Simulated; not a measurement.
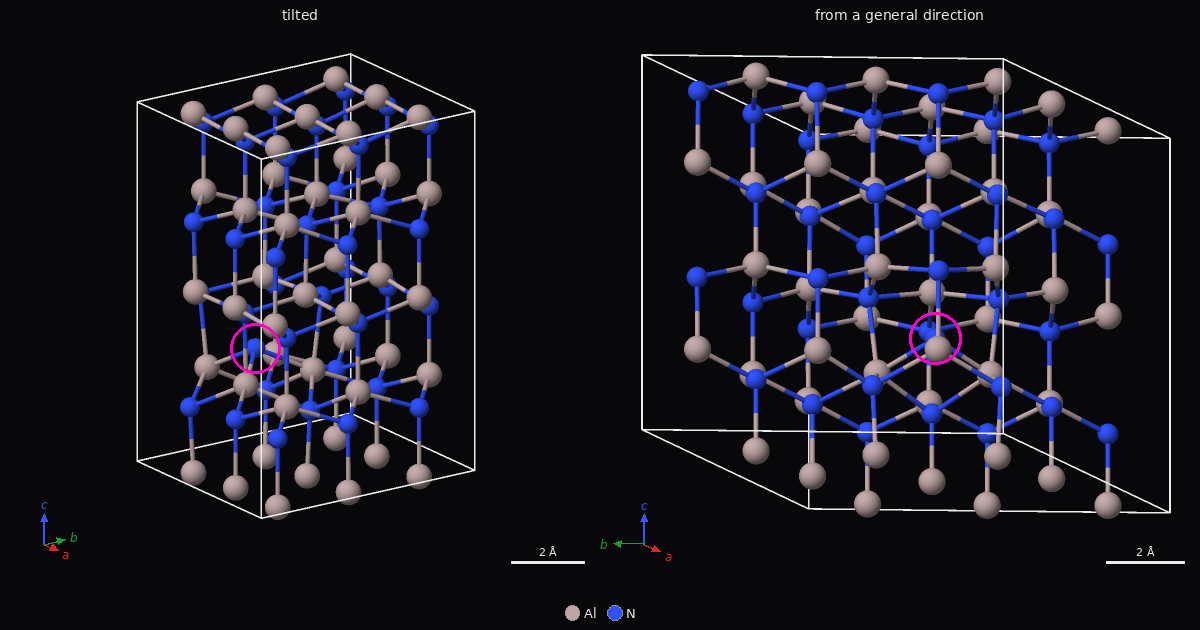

Ball-and-stick model, viewed slightly off an axis and from a general direction. Atoms at the boundary of the supercell (the box) are drawn once for each face, edge or corner they touch. The host is AlN, in a cell of 72 sites, and the cell carries a charge of -2. A ring marks the defect's site.

### What imperfection does the supercell contain?

An interstitial nitrogen atom. It is bonded to three Al in a trigonal pyramidal arrangement at about 1.8 Å.

Results below were computed with an electronic-structure code, DFT PBE, scalar-relativistic, plane waves, PAW; the settings were a cutoff energy of 420 eV, Brillouin-zone sampling on a 1×1×1 mesh, Gaussian smearing of 0.01 eV, collinear spins.

### Does the defect carry a magnetic moment?

Yes, a net moment of 1.0 μB per cell in this solution.

The atoms were relaxed in the host's cell with the program, DFT PBE, scalar-relativistic, plane waves, PAW.

Cost: the PBE relaxation behind this (73 atoms in its input) took 67 s of wall time on 4 threads of Arm Neoverse V2, with a peak memory of 1.2 GiB. The machine was shared with other jobs. The program was a development build.
